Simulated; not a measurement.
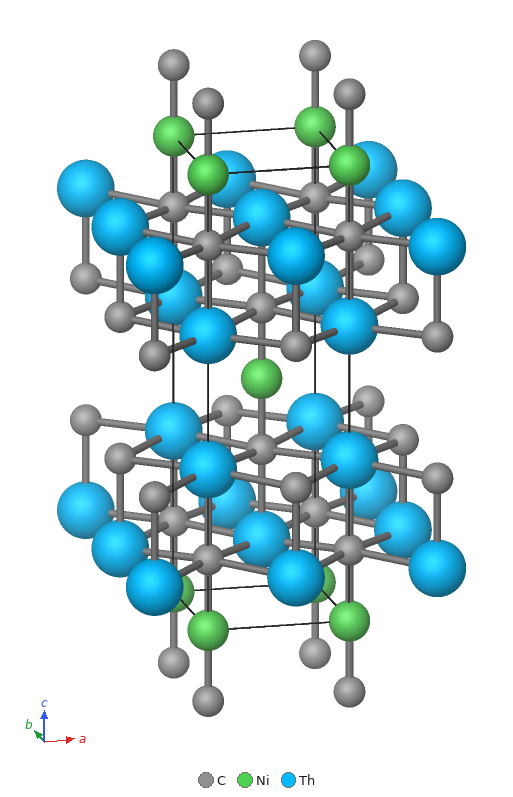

The figure gives a ball-and-stick picture of the atoms, viewed slightly off an axis. The lines enclose the conventional unit cell; boundary atoms appear with their images. Atoms of adjacent cells appear where they bond to atoms in the box.

The cell is given by a = 3.81 Å, b = 3.81 Å, c = 12.42 Å, α = 90.00°, β = 90.00°, γ = 90.00°.

Sticks mark C–Ni up to 2.43 Å, C–Th up to 3.09 Å (cut-off distances).

The composition is Th2NiC2.

**What is the Bravais lattice?**

Body-centred tetragonal.

**Give the space group.**

I4/mmm (No. 139), with C on 4e, Ni on 2a and Th on 4e.

**Which atoms are bonded to Th?**

Each Th has five C in a distorted square pyramidal arrangement at about 2.5 to 2.7 Å.

**What surrounds each Ni atom?**

Two C in a linear arrangement at about 1.9 Å.

**What is the topology of the bonding, in broad terms?**

The bonds build a three-dimensional framework.

The initial geometry was a structure listed in the Materials Project. It was relaxed with DFT PBE, scalar-relativistic, plane waves, PAW under a constraint or pressure on the cell, so some stress remains.

The PBE fixed-volume relaxation behind this (5 atoms in its input) took 24 s of wall time on 8 threads of Arm Neoverse V1, with a peak memory of 0.73 GiB. Command: `dft run input.yaml --threads 8 --pin off --max-ram 12288MiB --backend cpu --events-out ev --progress --plain --runs-dir out`. The host was shared, and the program was a development build.
